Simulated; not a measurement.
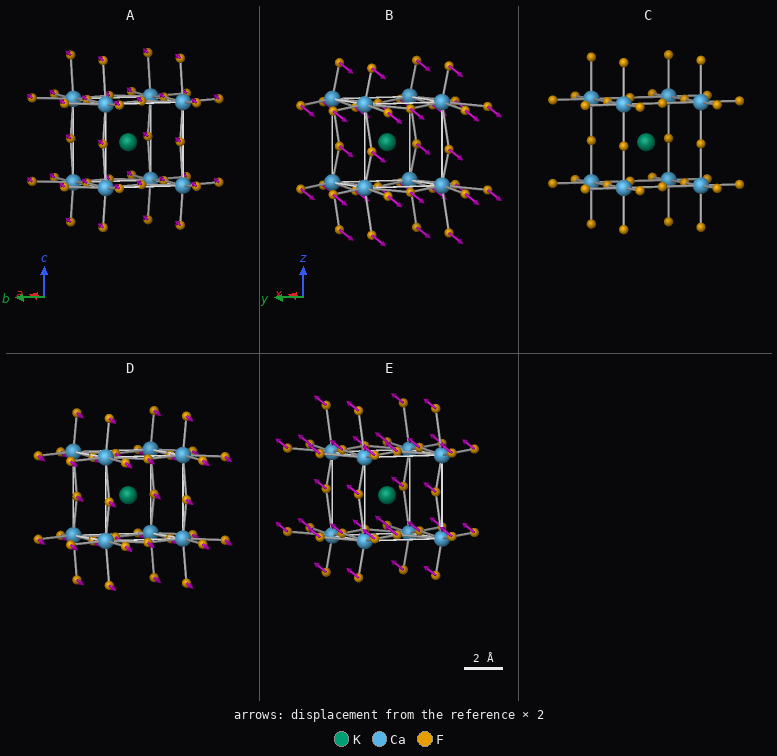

A scan of crystalline KCaF$_{3}$ (Pm-3m): the whole F sublattice is shifted rigidly, along Cartesian [1 1 1], all else fixed. A ball-and-stick model of the cell of the calculation, seen from a free direction. Purple arrows: displacements from the reference.

Computed with DFT PBEsol, scalar-relativistic, plane waves, PAW. Set-up: plane-wave cutoff 420 eV; k-point mesh 6 × 6 × 6; occupations gaussian; smearing width 0.05 eV; no spin polarisation. Energies (free energies at the smearing named) are counted from the cell as listed in its source, which wasn't relaxed.

Question: Order these geometries by energy, lowest first.

Answer: Lowest first: C (the displacement 0.00 Å, 0 meV/cell), A (the displacement 0.1875 Å, 102 meV/cell), D (the displacement −0.25 Å, 183 meV/cell), E (the displacement 0.4375 Å, 568 meV/cell), B (the displacement −0.50 Å, 744 meV/cell). Over the whole scan: the lowest computed point lies at the displacement 0.00 Å (0 meV/cell). At the ends of the scan the energy is 744 meV/cell (−0.50 Å) and 744 meV/cell (0.50 Å). A fit over the points gives a curvature at zero of about 5.8 eV/Å² per cell. The well is symmetric. At the highest point the shortest interatomic distance is 1.99 Å, against 2.24 Å in the reference. The distortion takes the space group from Pm-3m to R3m.

Cost: 8 of the runs behind this (PBEsol single point; inputs of 5 atoms) took 2.5 to 6.2 s of wall time each (median 6.1 s), on one thread (processor not recorded). The program was a development build.
